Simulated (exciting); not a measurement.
## A series of single points on In

System: In (I4/mmm, 1 atom in the cell).
Method: Kohn-Sham DFT of a periodic cell, PBE, spin-orbit coupling, all-electron LAPW+lo, shipped species files, no spin polarisation (exciting sodium).

The 7 runs differ only in the geometry, by an even scaling of the cell at fixed fractional positions. The structure derives from an entry of the Crystallography Open Database.

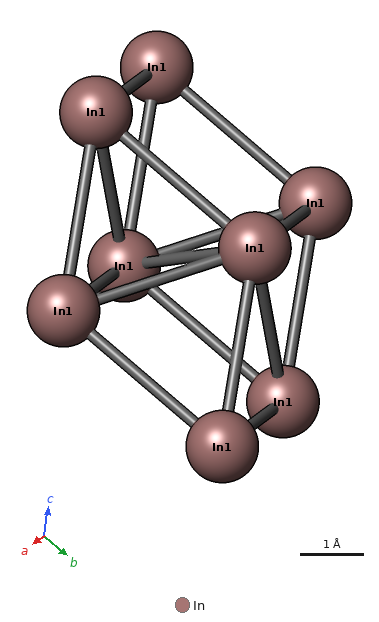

Figure 1. The structure of run 4 (ball-and-stick view of the cell of the calculation, seen slightly off an axis; atoms are numbered from 1 in the order of the input).

## Input of run 4
```
<input>
  <title>In</title>
  <structure speciespath="./" tshift="false" cartesian="true">
    <crystal scale="1.88972612463">
      <basevect>-1.625470000000 1.625470000000 2.473700000000</basevect>
      <basevect>1.625470000000 -1.625470000000 2.473700000000</basevect>
      <basevect>1.625470000000 1.625470000000 -2.473700000000</basevect>
    </crystal>
    <species speciesfile="In.xml" rmt="2.3">
      <atom coord="0.000000000000 0.000000000000 0.000000000000"/>
    </species>
  </structure>
  <groundstate do="fromscratch" ngridk="6 6 6" rgkmax="9" gmaxvr="14" lmaxapw="10" lmaxmat="10" lmaxvr="8" xctype="GGA_PBE" stype="Fermi Dirac" swidth="0.00099958" nempty="16" ValenceRelativity="iora*" epsengy="1e-05" epspot="1e-05" maxscl="60" outputlevel="high">
    <spin spinorb="true"/>
  </groundstate>
</input>
```

Command:
```bash
OMP_NUM_THREADS=1 exciting_smp
```

Lattice vectors (Å) and fractional positions of run 4:
```
  -1.625470    1.625470    2.473700
   1.625470   -1.625470    2.473700
   1.625470    1.625470   -2.473700
In  0.000000  0.000000  0.000000
```

Run 5 has the same physical settings and fractional positions; its lattice vectors (Å) are:
```
  -1.636235    1.636235    2.490083
   1.636235   -1.636235    2.490083
   1.636235    1.636235   -2.490083
```

## Results, with one run withheld

| run | volume per atom (Å³) | free energy per atom, from the lowest run given (meV) |
| --- | --- | --- |
| 1 | 24.575 | 29.19 |
| 2 | 25.098 | 17.76 |
| 3 | 25.621 | 9.42 |
| 4 | 26.144 | 3.57 |
| 5 | 26.666 | ? |
| 6 | 27.189 | 0.00 |
| 7 | 27.712 | 1.95 |

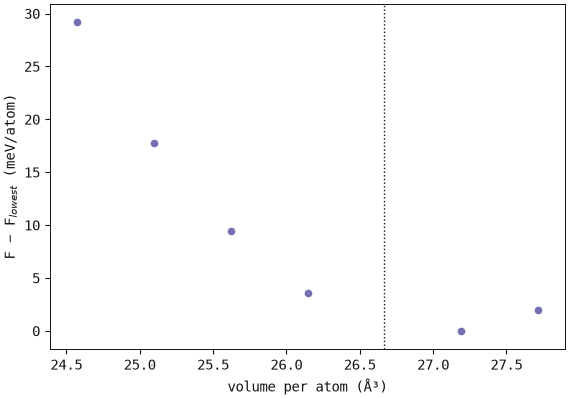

Figure 2. Free energy per atom of the runs given; the dotted line marks run 5.

What should run 5 give?

A cubic polynomial in V^(−2/3) (the Birch–Murnaghan form), fitted to the 6 runs given, misses them by at most 0.08 meV per atom. With x = V^(−2/3) − 0.11389 Å⁻², it reads F = 4.7365 + 3298.2 x + 5.4024e+05 x² − 7.678e+06 x³ (meV per atom). At run 5 it gives 0.53 meV per atom, and the run itself gives 0.38. The fit has its minimum at 27.036 Å³ per atom, where V d²F/dV² gives 39.4 GPa. Cell shape and fractional positions are held, so this is the stiffness under even scaling; the relaxed bulk modulus wasn't computed.

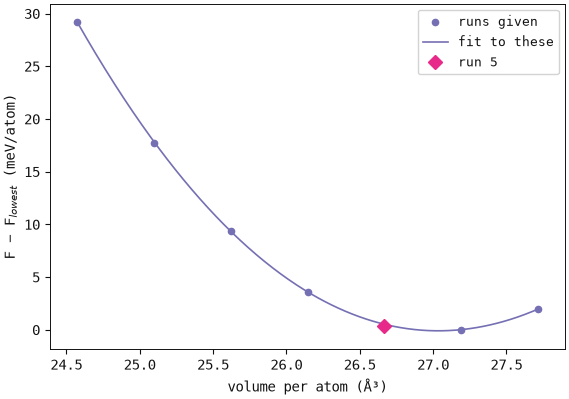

Figure 3. The fit and the withheld run.

## Some lines of the output (run 5)
```
[...]
 Total energy                               :     -5883.26635993
 Fermi energy                               :         0.22769480
 DOS at Fermi energy (states/Ha/cell)       :        19.63647088
 Absolute change in total energy   (target) :  0.289668E-03  ( 0.100000E-04)
 Total energy                               :     -5883.26635671
 Fermi energy                               :         0.22769485
 DOS at Fermi energy (states/Ha/cell)       :        19.63652129
 Absolute change in total energy   (target) :  0.322252E-05  ( 0.100000E-04)
 Total energy                               :     -5883.26635833
 Fermi energy                               :         0.22769486
 DOS at Fermi energy (states/Ha/cell)       :        19.63652439
 Absolute change in total energy   (target) :  0.162078E-05  ( 0.100000E-04)
 Total energy                               :     -5883.26635839
 DOS at Fermi energy (states/Ha/cell)       :        19.63652362
```

Run times: 7 timed runs behind this (PBE equation of state with spin-orbit coupling) took 44 to 56 s of wall time each (median 48 s), on one thread of Arm Neoverse V2. The hosts were shared, so the times are rough.
